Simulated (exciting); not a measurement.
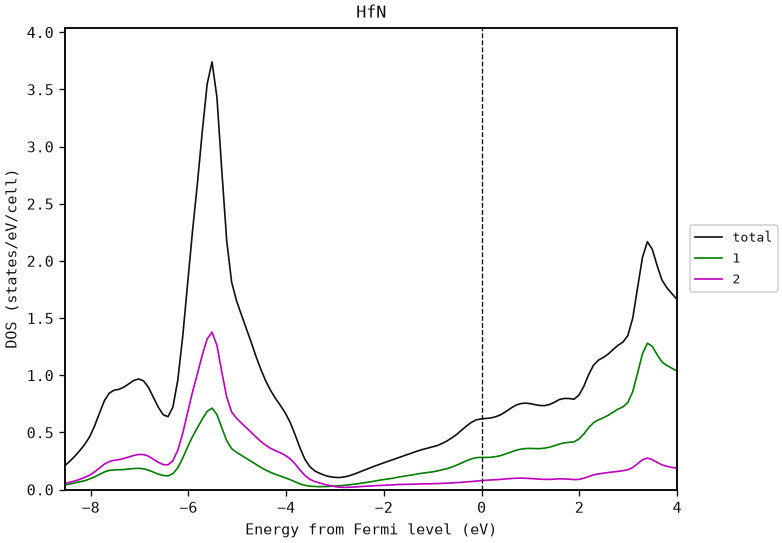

Density of states. Energies are counted from the Fermi level. The partial curves are projected inside the muffin-tin spheres; the rest of the total lies in parts that aren't drawn and between the spheres.

System: rocksalt HfN, space group Fm-3m, 2 atoms in the primitive cell; cubic a = 4.512 Å.

exciting; LDA, all-electron LAPW+lo, shipped species files, valence relativity iora*, no spin polarisation, no spin-orbit coupling, 10×10×10 k mesh, Fermi-Dirac smearing of 0.05 eV.

Assign each number in the legend. The candidates: Hf, N.

Answer. 1 is Hf; 2 is N.

What is the density of states at the Fermi level?

Answer. It is a metal. The density of states at the Fermi level is about 0.61 per eV and cell (mean within 0.25 eV), or 0.31 per atom.

Spin-orbit coupling is left out, which matters for Hf.

Run time: the LDA band structure behind this (2 atoms in its input) needed 2.6 min of wall time on one thread of Arm Neoverse V1. Launch command: `OMP_NUM_THREADS=1 exciting_smp`. The host was shared with other jobs.
